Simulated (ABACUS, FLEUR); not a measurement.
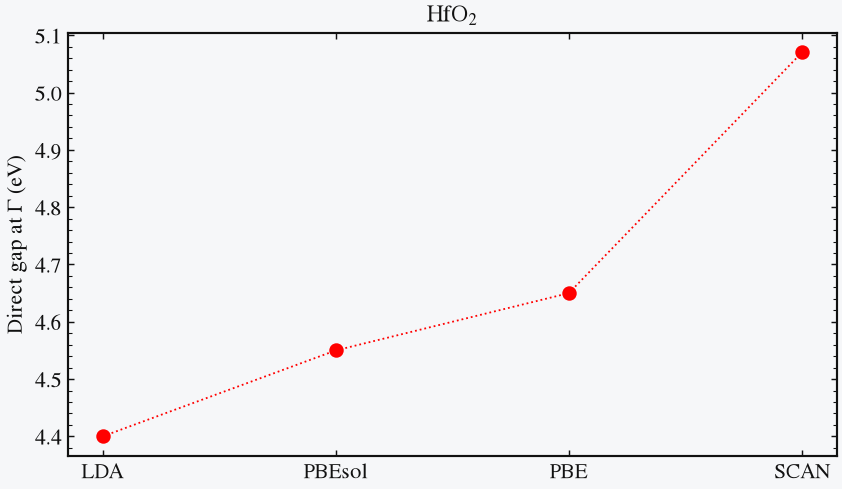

Direct gap at Γ, by several methods on one cell of fluorite-type HfO₂, space group Fm-3m, 3 atoms in the primitive cell, volume scaled by a factor 0.94; cubic a = 5.011 Å. All runs are without spin-orbit coupling and carry no moments. The cell is at 11 GPa in PBE. The smallest gap is indirect or lies off these points.

| method | program | Γ (eV) |
| --- | --- | --- |
| LDA | ABACUS | 4.40 |
| PBEsol | ABACUS | 4.55 |
| PBE | ABACUS | 4.65 |
| SCAN | FLEUR | 5.07 |

**One method is left out: r2SCAN. Predict its row. It was run as: r2SCAN, all-electron, 9×9×9 k mesh, Fermi-Dirac smearing of 0.05 eV (FLEUR).**

A meta-GGA of this kind opens the gap over the LDA and GGA values shown, the highest of which is 4.65 eV (PBE) at Γ. r2SCAN gives 5.14 eV at Γ, which is +0.49 eV from PBE at Γ.

**How do the methods rank at Γ?**

From low to high: LDA 4.40, PBEsol 4.55, PBE 4.65, SCAN 5.07, r2SCAN 5.14 eV.

Settings. LDA: PseudoDojo NC SR 0.4.1 LDA stringent, 7×7×7 k mesh, 1796 eV cutoff, Fermi-Dirac smearing of 0.05 eV (ABACUS 3.10.1). PBEsol: PseudoDojo NC SR 0.4.1 PBEsol standard, 9×9×9 k mesh, 1143 eV cutoff, Fermi-Dirac smearing of 0.05 eV (ABACUS 3.10.1). PBE: PseudoDojo NC SR 0.4.1 PBE standard, 9×9×9 k mesh, 1143 eV cutoff, Fermi-Dirac smearing of 0.05 eV (ABACUS 3.10.1). SCAN: all-electron, 9×9×9 k mesh, Fermi-Dirac smearing of 0.05 eV (FLEUR).

These are five of the 6 methods that were run on this cell. The runs come from different programs and meshes, which adds differences of its own. Spin-orbit coupling is left out, which matters for Hf. LDA, GGA and most meta-GGA functionals understate gaps. The usual form of HfO2 is monoclinic (baddeleyite). SCAN and r2SCAN: the meta-GGA is that of a development version, with a GGA for the radial functions and cores and without core tails. Over all k points computed the smallest gap is 3.86 eV in LDA, 3.92 eV in PBEsol, 4.05 eV in PBE, 4.40 eV in SCAN and 4.49 eV in r2SCAN, and a mesh with an odd division can miss a smaller one.

Wall times with 3 atoms in the input: r2SCAN equation of state in FLEUR, 60 s on one thread; SCAN equation of state in FLEUR, 75 s on one thread. The times give a sense of scale, and aren't a controlled comparison. The hosts were shared with other jobs.
